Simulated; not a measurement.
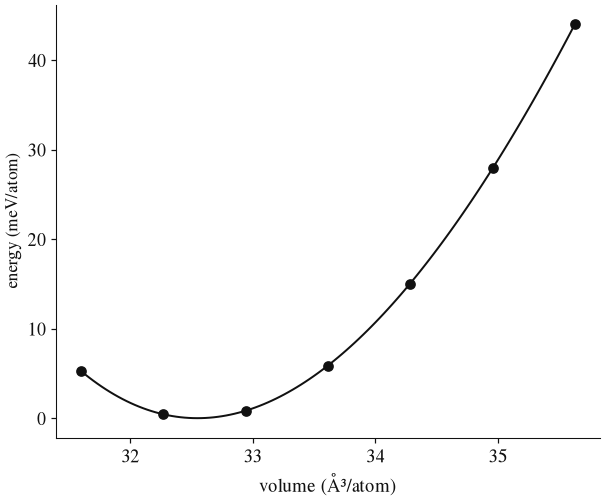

The plot gives the computed energy against volume for Bi, space group P2/m (No. 10).

Structure:
```yaml
crystal:
  lattice:
    - [3.23838, 0.00000, 0.00000]
    - [0.00000, 3.22164, 0.00000]
    - [-0.08045, 0.00000, 6.44389]
  atoms:
    - { symbol: Bi, position: [0.54425, 0.00000, 0.74958] }
    - { symbol: Bi, position: [0.45575, 0.00000, 0.25042] }
```

Calculation: all-electron LAPW DFT, no spin polarisation; energies at scaled volumes of the given cell, shape and fractions fixed, counted from the fit's minimum, third-order Birch-Murnaghan fit. Level: LDA.

```csv
setting,value
k mesh,8×8×4
occupations,Fermi–Dirac
smearing width,0.05 eV
potentials,"all electron LAPW, scalar relativistic"
program settings,basis error eV/atom 0.001
```

From this curve and the settings, what does the calculation give for the pressure at the same points?

The pressure falls from 1.83 GPa at volume 31.60 Å³/atom to −4.19 GPa at 35.63 Å³/atom, and changes sign near 32.56 Å³/atom.

| volume (Å³/atom) | pressure (GPa) |
| --- | --- |
| 31.60 | 1.83 |
| 32.27 | 0.51 |
| 32.94 | −0.67 |
| 33.61 | −1.71 |
| 34.29 | −2.64 |
| 34.96 | −3.46 |
| 35.63 | −4.19 |

Limits of the calculation: spin-orbit coupling left out, heavy elements; the atomic fractions, and in a volume scan the shape, are frozen while scaling, which makes layered, chain and framework solids too stiff.

Run time: a run of the LDA equation of state behind this (2 atoms in its input) took 2.4 min of wall time on one thread of Intel Xeon Platinum 8488C (Sapphire Rapids). The host was shared, so the time is rough. The program was a development build.
